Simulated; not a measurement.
**What a change does: single-point calculation on TiO$_{2}$**

System: TiO$_{2}$ (12 atoms in the cell).
Method of run A: DFT r2SCAN+U, scalar-relativistic, plane waves, PAW, Ueff = 4 eV on Ti d, no spin polarisation.

The structure derives from a Materials Project entry. Text and figures count atoms from 1; the logs count them from 0 in places.

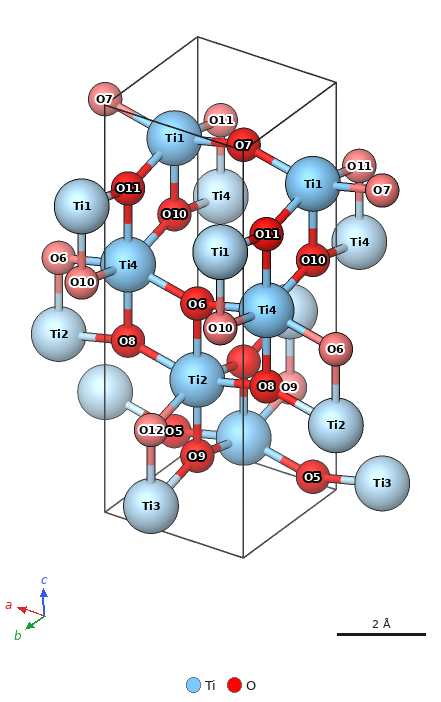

**Figure 1.** The input geometry (ball-and-stick view of the cell of the calculation, seen at an oblique angle; neighbours outside the cell are drawn fainter; atoms are numbered from 1 in the order of the input). An atom can appear more than once, as a periodic image. Near neighbours in the periodic cell (some may lie outside the picture): Ti has 5 O at 1.95 to 1.99 Å; Ti has 6 O at 1.95 to 1.99 Å; O has 2 Ti at 1.95 Å; O has 3 Ti at 1.95 to 1.99 Å.

**The input, run A**
```yaml
crystal:
  lattice:
    - [-2.6847585539, 2.6847645963, 0.0201584547]
    - [-2.6847585539, -2.6847645963, 0.0201584547]
    - [0.0799096196, 0.0, 10.6598586162]
  atoms:
    - { symbol: Ti, position: [7.0976e-06, 0.2499968678, 0.792918666] }
    - { symbol: Ti, position: [0.5000059646, 0.7499957348, 0.3398222854] }
    - { symbol: Ti, position: [0.4999951683, 0.2500053981, 0.1132740951] }
    - { symbol: Ti, position: [0.9999963013, 0.7500065311, 0.5663704757] }
    - { symbol: O, position: [1.0532e-06, 0.2500064765, 0.0735238487] }
    - { symbol: O, position: [0.5000021862, 0.7500076095, 0.5266202293] }
    - { symbol: O, position: [0.5000012127, 0.2499957894, 0.8326689124] }
    - { symbol: O, position: [1.0000000797, 0.7499946564, 0.3795725318] }
    - { symbol: O, position: [0.4999940899, 0.7499995132, 0.1530243416] }
    - { symbol: O, position: [0.9999952229, 0.2500006462, 0.6061207221] }
    - { symbol: O, position: [8.176e-06, 0.7500027527, 0.7531684195] }
    - { symbol: O, position: [0.500007043, 0.2500016197, 0.300072039] }
basis:
  ecutwfc: 500
kpoints:
  mp_grid: { grid: [6, 6, 3] }
hamiltonian:
  xc: r2scan
  hubbard: { sites: [{ species: Ti, l: d, u_eff: 4.0 }] }
scf:
  occupations: { method: gaussian, width: 0.05 }
output:
  forces: true
  stress: true
  eigenvalues: true
```

Command:
```bash
dft run input.yaml --threads 2 --pin off --max-ram 5120MiB --backend cpu --events-out ev --progress --plain --runs-dir out
```

Hardware: 2 threads of Arm Neoverse V2, 24 GiB of memory available, shared host.

**Output, shortened to warnings, some set-up lines, iterations and results (run A)**
```
Warning: 6 symmetry operations that the atoms keep within the bar at which the run's group was sought (crystal.symmetry.tolerance 1.0e-5, or twice it) were not taken beside the 2 unitary ones that the detection took (of a slab, those that keep its plane). If the more symmetric cell is meant, write the vectors of crystal.lattice to more decimals, or, with the positions in fractional coordinates, …
Basis set: ecut = 500 eV, 3887 PW (Γ), exchange–correlation on 120×120×320 points (64 copies of the dense FFT grid, shifted against one another)
Symmetry: 2 space group operations
k-points: 56 of 108
Initial density: superposition of atomic densities (chi_scale 0.1, normalization cell, long waves of neutral atoms under a Hubbard term (reshape's long-wave potential 0.03 eV rms, cloud 2.26 Å wide))
[...]
SCF iter   1: F=—  HF=-14572.395933 eV  |F-HF|=—  |Δ(HF+E_count)|=         —  Δρ=9.74e-2  dr2=1.68e1  dr2_τ=2.14e0  ethr=3.10e-3  ⟨swp⟩=5.0  Hψ=12637  notcnv=0
SCF iter   2: F=—  HF=-14570.312979 eV  |F-HF|=—  |Δ(HF+E_count)|=    2.08e0  Δρ=5.18e-2  dr2=2.62e0  dr2_τ=9.23e-1  ethr=3.10e-3  ⟨swp⟩=3.0  Hψ=7101  notcnv=0  defer=267
SCF iter   3: F=—  HF=-14570.456201 eV  |F-HF|=—  |Δ(HF+E_count)|=   1.43e-1  Δρ=2.46e-2  dr2=8.60e-1  dr2_τ=4.45e-2  ethr=2.73e-3  ⟨swp⟩=2.3  Hψ=4809  notcnv=0  defer=267
SCF iter   4: F=—  HF=-14570.646583 eV  |F-HF|=—  |Δ(HF+E_count)|=   1.90e-1  Δρ=1.68e-2  dr2=4.35e-1  dr2_τ=4.23e-2  ethr=8.95e-4  ⟨swp⟩=2.1  Hψ=5704  notcnv=0  defer=299
SCF iter   5: F=—  HF=-14570.594793 eV  |F-HF|=—  |Δ(HF+E_count)|=   5.18e-2  Δρ=4.11e-3  dr2=3.57e-2  dr2_τ=1.37e-3  ethr=4.53e-4  ⟨swp⟩=2.7  Hψ=4907  notcnv=0  defer=299
SCF iter   6: F=—  HF=-14570.594817 eV  |F-HF|=—  |Δ(HF+E_count)|=   2.41e-5  Δρ=1.42e-3  dr2=3.29e-3  dr2_τ=2.98e-4  ethr=3.72e-5  ⟨swp⟩=3.1  Hψ=6570  notcnv=0  defer=265
SCF iter   7: F=—  HF=-14570.596321 eV  |F-HF|=—  |Δ(HF+E_count)|=   1.50e-3  Δρ=8.85e-4  dr2=1.28e-3  dr2_τ=8.59e-5  ethr=3.43e-6  ⟨swp⟩=2.0  Hψ=4350  notcnv=0  defer=265
SCF iter   8: F=—  HF=-14570.596303 eV  |F-HF|=—  |Δ(HF+E_count)|=   1.84e-5  Δρ=4.40e-4  dr2=2.74e-4  dr2_τ=3.09e-5  ethr=1.33e-6  ⟨swp⟩=2.0  Hψ=4648  notcnv=0  defer=265
SCF iter   9: F=—  HF=-14570.596281 eV  |F-HF|=—  |Δ(HF+E_count)|=   2.14e-5  Δρ=8.25e-5  dr2=1.26e-5  dr2_τ=1.13e-6  ethr=2.85e-7  ⟨swp⟩=2.0  Hψ=4846  notcnv=0  defer=265
SCF iter  10: F=—  HF=-14570.596289 eV  |F-HF|=—  |Δ(HF+E_count)|=   7.50e-6  Δρ=3.54e-5  dr2=2.48e-6  dr2_τ=1.46e-7  ethr=1.32e-8  ⟨swp⟩=2.0  Hψ=4422  notcnv=0  defer=265
SCF iter  11: F=—  HF=-14570.596289 eV  |F-HF|=—  |Δ(HF+E_count)|=   4.55e-7  Δρ=2.13e-5  dr2=7.80e-7  dr2_τ=7.71e-8  ethr=2.59e-9  ⟨swp⟩=2.0  Hψ=5014  notcnv=0  defer=265
SCF iter  12: F=-14570.596289 eV  HF=-14570.596289 eV  |F-HF|=7.47e-9  |Δ(HF+E_count)|=   6.43e-8  Δρ=5.59e-6  dr2=5.94e-8  dr2_τ=6.53e-9  ethr=1.04e-10  ⟨swp⟩=10.8  Hψ=15675 …
SCF 1 converged in 12 iterations: F = -14570.596289 eV  dr2 = 5.94e-8
SCF converged after 12 iterations
Free energy (F): -14570.596289 eV
Harris-Foulkes:  -14570.596289 eV  (|F-HF|=7.47e-9)
Internal energy: -14570.596289 eV  (E = F + TS)
E sigma→0 (E₀):  -14570.596289 eV
Fermi energy:    7.445547 eV
--- Per-component energies (eV) ---
  E_band       = -1155.961846
  E_kinetic    = 2487.630595
  E_local      = -8311.503785  (includes V_loc(G=0)·N_el)
  E_nonlocal   = 378.790839
  E_hartree    = 3280.013330
  E_xc         = -962.215849
  E_vxc        = -1382.607176  (∫ρ·V_xc dr)
  E_hubbard    = 12.489623  (on-site DFT+U / exact-exchange correction)
  E_vhub       = 8.936214  (the Hubbard potential's part of the band-sum identity)
  E_paw        = -5490.545813  (= ΣΔE_a)
  E_vpaw       = -989.449492  (= ΣTr[D̂ρ^β])
  E_aug_tail   = 0.008984  (compensation charges beyond the density's cutoff)
  E_vtau       = 92.206824  (kinetic-family band-sum trace: ∫τ·v_τ [+ j·A + Jᵃ·Aᵃ] dr)
  E_ewald      = -5963.994858
  E_core_change = -1.269356  (= ΣΔE_core)
  E_smearing   = -0.000000  (= −TS)
  E_closure    = 0.000000  (closes the sum)
  Σ components = -14570.596289   (vs F -14570.596289, Δ=0.00e0)
--- Forces (eV/Å), atoms counted from 1 ---
  atom   1  Ti    -0.00294699    -0.00005210    -0.38524760
  atom   2  Ti    -0.00169304    -0.00012777    -0.22403093
  atom   3  Ti     0.00294699     0.00005210     0.38524760
  atom   4  Ti     0.00169304     0.00012777     0.22403093
  atom   5  O     -0.00581354     0.00003807    -0.78312935
  atom   6  O     -0.00041730    -0.00015956    -0.08731420
  atom   7  O      0.00581354    -0.00003807     0.78312935
  atom   8  O      0.00041730     0.00015956     0.08731420
  atom   9  O     -0.00040511    -0.00015163    -0.01847950
  atom  10  O      0.00400707    -0.00012910     0.57046069
  atom  11  O      0.00040511     0.00015163     0.01847950
  atom  12  O     -0.00400707     0.00012910    -0.57046069
  max |Σ_I F_I| component: 1.11e-16 eV/Å
--- Stress (GPa, compression-positive) ---
       -6.812683       7.369546      -0.000392
        7.369546      -6.809391      -0.055473
       -0.000393      -0.055473      -6.954655
  P = ⅓ Tr σ = -6.8589 GPa (-68.589 kbar)
Occupation matrices written to [file]
```

For run B the input was changed thus:
```diff
-    - [0.0799096196, 0.0, 10.6598586162]
+    - [0.0761554857, 0.0, 10.1598727099]
-    - { symbol: Ti, position: [7.0976e-06, 0.2499968678, 0.792918666] }
-    - { symbol: Ti, position: [0.5000059646, 0.7499957348, 0.3398222854] }
-    - { symbol: Ti, position: [0.4999951683, 0.2500053981, 0.1132740951] }
-    - { symbol: Ti, position: [0.9999963013, 0.7500065311, 0.5663704757] }
-    - { symbol: O, position: [1.0532e-06, 0.2500064765, 0.0735238487] }
-    - { symbol: O, position: [0.5000021862, 0.7500076095, 0.5266202293] }
-    - { symbol: O, position: [0.5000012127, 0.2499957894, 0.8326689124] }
-    - { symbol: O, position: [1.0000000797, 0.7499946564, 0.3795725318] }
-    - { symbol: O, position: [0.4999940899, 0.7499995132, 0.1530243416] }
-    - { symbol: O, position: [0.9999952229, 0.2500006462, 0.6061207221] }
-    - { symbol: O, position: [8.176e-06, 0.7500027527, 0.7531684195] }
-    - { symbol: O, position: [0.500007043, 0.2500016197, 0.300072039] }
+    - { symbol: Ti, position: [6.155e-06, 0.2499959252, 0.8319396465] }
+    - { symbol: Ti, position: [0.5000055607, 0.7499953309, 0.3565455628] }
+    - { symbol: Ti, position: [0.4999950337, 0.2500052635, 0.1188485209] }
+    - { symbol: Ti, position: [0.9999956281, 0.7500058579, 0.5942426047] }
+    - { symbol: O, position: [9.658e-07, 0.2500063891, 0.0771420921] }
+    - { symbol: O, position: [0.5000015602, 0.7500069835, 0.5525361758] }
+    - { symbol: O, position: [0.5000002229, 0.2499947996, 0.8736460754] }
+    - { symbol: O, position: [0.9999996285, 0.7499942052, 0.3982519917] }
+    - { symbol: O, position: [0.499993908, 0.7499993313, 0.1605549498] }
+    - { symbol: O, position: [0.9999945024, 0.2499999257, 0.6359490336] }
+    - { symbol: O, position: [7.2807e-06, 0.7500018574, 0.7902332177] }
+    - { symbol: O, position: [0.5000066863, 0.250001263, 0.3148391339] }
```

Predict how the results change.

With the same functional and potentials, run B lies 70.5 meV per atom lower. The gap on the mesh goes from 2.55 to 2.70 eV. The pressure goes from −6.86 to −6.15 GPa. The largest force goes from 0.783 to 1.099 eV/Å. The volume per atom goes from 12.81 to 12.21 Å³. The number of SCF iterations is the same. The plane waves at Γ go from 3887 to 3677.

**Output, shortened to warnings, some set-up lines, iterations and results (run B)**
```
Warning: 6 symmetry operations that the atoms keep within the bar at which the run's group was sought (crystal.symmetry.tolerance 1.0e-5, or twice it) were not taken beside the 2 unitary ones that the detection took (of a slab, those that keep its plane). If the more symmetric cell is meant, write the vectors of crystal.lattice to more decimals, or, with the positions in fractional coordinates, …
Basis set: ecut = 500 eV, 3677 PW (Γ), exchange–correlation on 120×120×300 points (64 copies of the dense FFT grid, shifted against one another)
Symmetry: 2 space group operations
k-points: 56 of 108
Initial density: superposition of atomic densities (chi_scale 0.1, normalization cell, long waves of neutral atoms under a Hubbard term (reshape's long-wave potential 0.02 eV rms, cloud 2.26 Å wide))
[...]
SCF iter   1: F=—  HF=-14573.094315 eV  |F-HF|=—  |Δ(HF+E_count)|=         —  Δρ=9.98e-2  dr2=1.63e1  dr2_τ=2.15e0  ethr=3.10e-3  ⟨swp⟩=5.0  Hψ=12532  notcnv=0
SCF iter   2: F=—  HF=-14571.118122 eV  |F-HF|=—  |Δ(HF+E_count)|=    1.98e0  Δρ=5.04e-2  dr2=2.12e0  dr2_τ=8.65e-1  ethr=3.10e-3  ⟨swp⟩=3.0  Hψ=7102  notcnv=0  defer=266
SCF iter   3: F=—  HF=-14571.290756 eV  |F-HF|=—  |Δ(HF+E_count)|=   1.73e-1  Δρ=2.46e-2  dr2=7.17e-1  dr2_τ=3.98e-2  ethr=2.21e-3  ⟨swp⟩=2.4  Hψ=4817  notcnv=0  defer=266
SCF iter   4: F=—  HF=-14571.464128 eV  |F-HF|=—  |Δ(HF+E_count)|=   1.73e-1  Δρ=1.26e-2  dr2=2.25e-1  dr2_τ=2.09e-2  ethr=7.47e-4  ⟨swp⟩=2.2  Hψ=5681  notcnv=0  defer=283
SCF iter   5: F=—  HF=-14571.442221 eV  |F-HF|=—  |Δ(HF+E_count)|=   2.19e-2  Δρ=3.51e-3  dr2=2.65e-2  dr2_τ=1.05e-3  ethr=2.35e-4  ⟨swp⟩=2.6  Hψ=4967  notcnv=0  defer=283
SCF iter   6: F=—  HF=-14571.441443 eV  |F-HF|=—  |Δ(HF+E_count)|=   7.78e-4  Δρ=1.26e-3  dr2=2.33e-3  dr2_τ=2.43e-4  ethr=2.77e-5  ⟨swp⟩=2.7  Hψ=5957  notcnv=0  defer=275
SCF iter   7: F=—  HF=-14571.442317 eV  |F-HF|=—  |Δ(HF+E_count)|=   8.74e-4  Δρ=8.22e-4  dr2=9.89e-4  dr2_τ=6.81e-5  ethr=2.43e-6  ⟨swp⟩=2.0  Hψ=4340  notcnv=0  defer=275
SCF iter   8: F=—  HF=-14571.442248 eV  |F-HF|=—  |Δ(HF+E_count)|=   6.95e-5  Δρ=3.88e-4  dr2=1.89e-4  dr2_τ=2.34e-5  ethr=1.03e-6  ⟨swp⟩=2.0  Hψ=4618  notcnv=0  defer=275
SCF iter   9: F=—  HF=-14571.442220 eV  |F-HF|=—  |Δ(HF+E_count)|=   2.79e-5  Δρ=6.59e-5  dr2=6.51e-6  dr2_τ=6.40e-7  ethr=1.97e-7  ⟨swp⟩=2.0  Hψ=4825  notcnv=0  defer=275
SCF iter  10: F=—  HF=-14571.442223 eV  |F-HF|=—  |Δ(HF+E_count)|=   2.71e-6  Δρ=2.28e-5  dr2=8.95e-7  dr2_τ=4.62e-8  ethr=6.78e-9  ⟨swp⟩=2.0  Hψ=4406  notcnv=0  defer=275
SCF iter  11: F=—  HF=-14571.442223 eV  |F-HF|=—  |Δ(HF+E_count)|=   8.34e-8  Δρ=1.38e-5  dr2=2.82e-7  dr2_τ=3.02e-8  ethr=9.32e-10  ⟨swp⟩=2.0  Hψ=4802  notcnv=0  defer=275
SCF iter  12: F=-14571.442223 eV  HF=-14571.442223 eV  |F-HF|=2.29e-10  |Δ(HF+E_count)|=   4.34e-8  Δρ=3.29e-6  dr2=2.11e-8  dr2_τ=1.72e-9  ethr=1.04e-10  ⟨swp⟩=12.3  …
SCF 1 converged in 12 iterations: F = -14571.442223 eV  dr2 = 2.11e-8
SCF converged after 12 iterations
Free energy (F): -14571.442223 eV
Harris-Foulkes:  -14571.442223 eV  (|F-HF|=2.29e-10)
Internal energy: -14571.442223 eV  (E = F + TS)
E sigma→0 (E₀):  -14571.442223 eV
Fermi energy:    7.985183 eV
--- Per-component energies (eV) ---
  E_band       = -1100.937024
  E_kinetic    = 2490.018265
  E_local      = -7520.936819  (includes V_loc(G=0)·N_el)
  E_nonlocal   = 378.184885
  E_hartree    = 2912.048754
  E_xc         = -963.353951
  E_vxc        = -1383.834007  (∫ρ·V_xc dr)
  E_hubbard    = 12.462554  (on-site DFT+U / exact-exchange correction)
  E_vhub       = 8.903846  (the Hubbard potential's part of the band-sum identity)
  E_paw        = -5490.527459  (= ΣΔE_a)
  E_vpaw       = -989.321004  (= ΣTr[D̂ρ^β])
  E_aug_tail   = 0.008847  (compensation charges beyond the density's cutoff)
  E_vtau       = 91.941407  (kinetic-family band-sum trace: ∫τ·v_τ [+ j·A + Jᵃ·Aᵃ] dr)
  E_ewald      = -6388.077943
  E_core_change = -1.269356  (= ΣΔE_core)
  E_smearing   = -0.000000  (= −TS)
  E_closure    = -0.000000  (closes the sum)
  Σ components = -14571.442223   (vs F -14571.442223, Δ=0.00e0)
--- Forces (eV/Å), atoms counted from 1 ---
  atom   1  Ti     0.00386083    -0.00007971     0.52082620
  atom   2  Ti    -0.00136515    -0.00012371    -0.18075722
  atom   3  Ti    -0.00386083     0.00007971    -0.52082620
  atom   4  Ti     0.00136515     0.00012371     0.18075722
  atom   5  O     -0.00812695    -0.00000976    -1.09937375
  atom   6  O     -0.00022403    -0.00015979    -0.06164425
  atom   7  O      0.00812695     0.00000976     1.09937375
  atom   8  O      0.00022403     0.00015979     0.06164425
  atom   9  O     -0.00005531    -0.00015162     0.02691614
  atom  10  O      0.00315879    -0.00013750     0.45624359
  atom  11  O      0.00005531     0.00015162    -0.02691614
  atom  12  O     -0.00315879     0.00013750    -0.45624359
  max |Σ_I F_I| component: 5.55e-17 eV/Å
--- Stress (GPa, compression-positive) ---
       -4.810197       5.108506      -0.029374
        5.108506      -4.806664      -0.038420
       -0.029375      -0.038420      -8.828698
  P = ⅓ Tr σ = -6.1485 GPa (-61.485 kbar)
Occupation matrices written to [file]
```

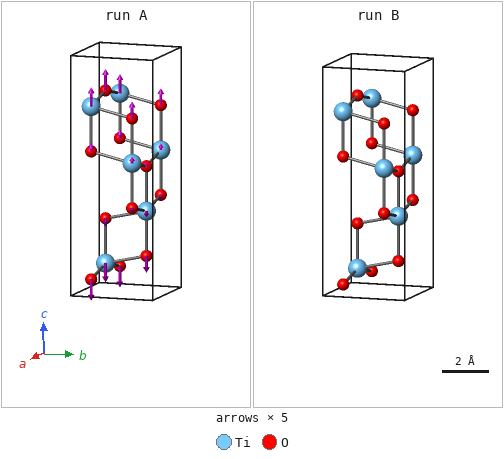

**Figure 2.** The two input geometries at one scale (ball-and-stick view of the cell of the calculation, seen slightly off an axis). The pink arrows on the first give the shifts of the atoms relative to the cell, with their mean removed, magnified 5 times. The largest moves relative to the cell, 0.19 Å, are those of O atoms. By element the largest moves are O 0.19 Å, Ti 0.17 Å. (The mean shift of all atoms is removed.) The drawn cell changes as follows: a = b stay at 3.797 Å, c 10.660 → 10.160 Å (−4.7 %); the volume changes by −4.7 %.

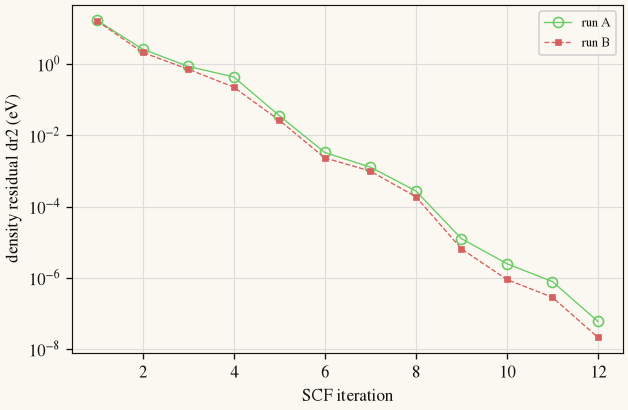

**Figure 3.** Convergence of the two runs: density residual dr2 against the SCF iteration. Run A takes 12 iterations in all, and run B takes 12.

**The two runs side by side**

| quantity | run A | run B |
| --- | --- | --- |
| outcome | converged | converged |
| free energy per atom (eV) | −1214.2164 | −1214.2869 |
| gap on the mesh (eV) | 2.55 | 2.70 |
| pressure (GPa) | −6.86 | −6.15 |
| volume per atom (Å³) | 12.81 | 12.21 |
| largest force (eV/Å) | 0.783 | 1.099 |
| SCF iterations | 12 | 12 |
| irreducible k-points | 56 | 56 |
| plane waves at Γ | 3887 | 3677 |
| wall time (shared host) | 60 s | 57 s |

For both runs: Warnings: near-symmetries of the structure were not used. For run A: The cell is under a tension of 6.9 GPa at this level, so it is not at its volume of zero pressure.
